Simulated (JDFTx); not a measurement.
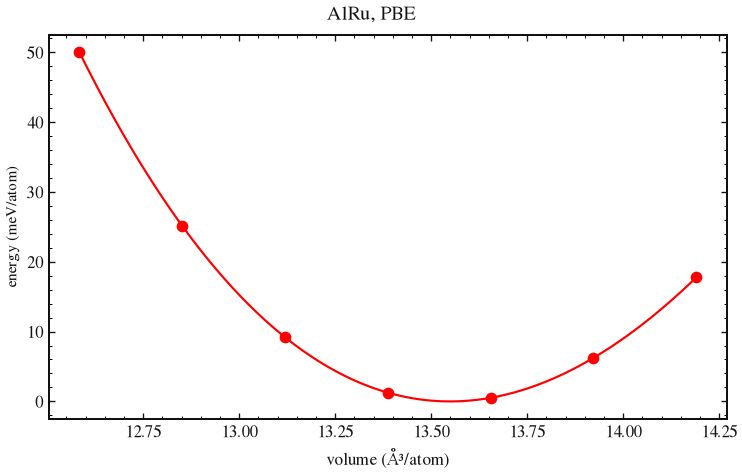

Plotted: energy against volume for AlRu, space group Pm-3m (No. 221).

Cell as given: a = 2.992 Å, b = 2.992 Å, c = 2.992 Å, α = 90.00°, β = 90.00°, γ = 90.00°; 2 atoms.

How it was computed, with JDFTx 1.7.0 (patched build): plane-wave DFT, no spin polarisation; energies at scaled volumes of the given cell, shape and fractions fixed, counted from the fit's minimum, third-order Birch-Murnaghan fit. Level: PBE.

| setting | value |
| --- | --- |
| k mesh | 9×9×9 |
| occupations | Fermi–Dirac |
| smearing width | 0.05 eV |
| potentials | PseudoDojo SR PBE 0.5 standard |
| wave cutoff | 1143 eV |
| density cutoff | 9143 eV |

This calculation gives: equilibrium volume 13.55 Å³/atom and bulk modulus 204 GPa.

Now Ru is replaced by Sc on all its sites, which gives ScAl in the same structure. The second calculation uses wave cutoff 1061.244 eV and k mesh 8×8×8. How do these quantities change?

The equilibrium volume rises from 13.55 to 19.27 Å³/atom (+42 %) and the bulk modulus falls from 204 to 77 GPa (−62 %).

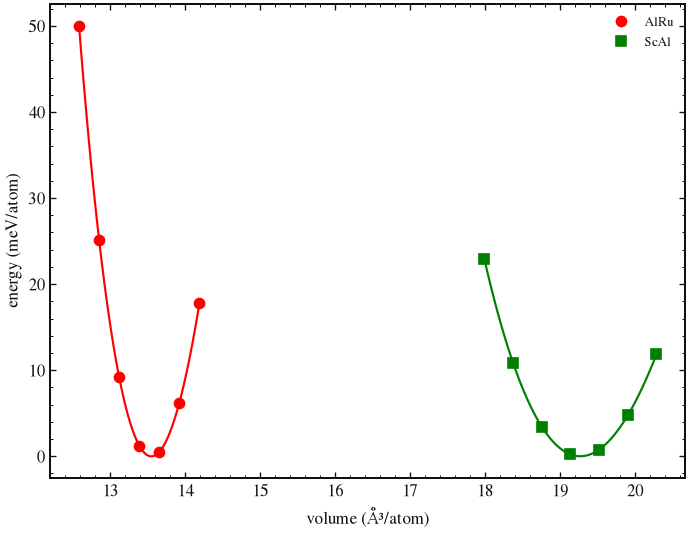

The two results together.

V0 and the bulk modulus come from third-order Birch–Murnaghan fits.
